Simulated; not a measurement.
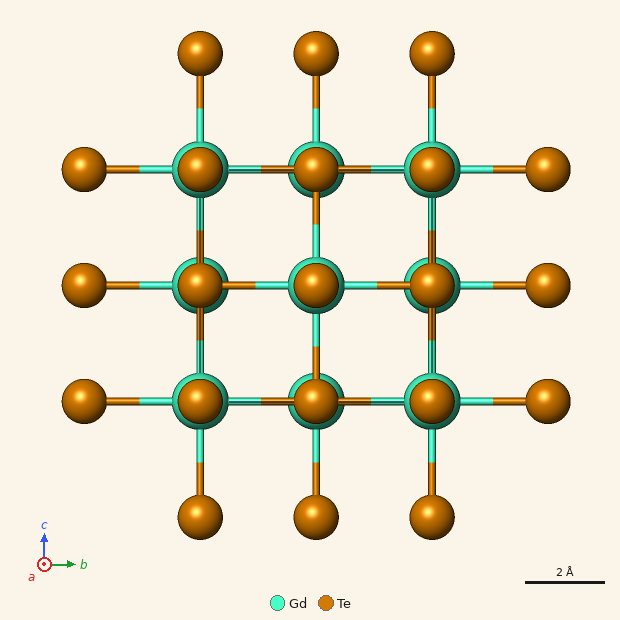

Shown here is a ball-and-stick view of the crystal, taken along the a axis. The lines enclose the conventional unit cell; boundary atoms appear with their images. Some neighbours outside the box are added.

Unit-cell dimensions: a = 5.921 Å, b = 5.921 Å, c = 5.921 Å, α = 90.00°, β = 90.00°, γ = 90.00°.

A stick is drawn for Gd–Te up to 3.73 Å (cut-off distances).

The composition is GdTe.

Which Bravais lattice does it have?

Face-centred cubic.

Describe the coordination of Gd.

Each Gd has six Te in an octahedral arrangement at about 3.0 Å.

How many neighbours does Te have, and of what kind?

Six Gd in an octahedral arrangement at about 3.0 Å.

In how many dimensions do the bonds extend?

The bonds build a three-dimensional framework.

The initial geometry was a structure listed in the Materials Project. The cell was then strained or its atoms displaced on purpose. A calculation with the program used it as input.

At this level of theory the cell isn't at rest (compressed, at 13 GPa), so its distances can differ from those at equilibrium, the more so the softer the solid.

Run time: the run behind this (2 atoms in its input) took 14 s (wall time) on one thread of Arm Neoverse V1, with a peak memory of 0.46 GiB. Command: `dft run input.yaml --threads 1 --pin off --max-ram 3072MiB --backend cpu --events-out ev --progress --plain --runs-dir out`. The host was shared, so the time is rough. The program was a development build.
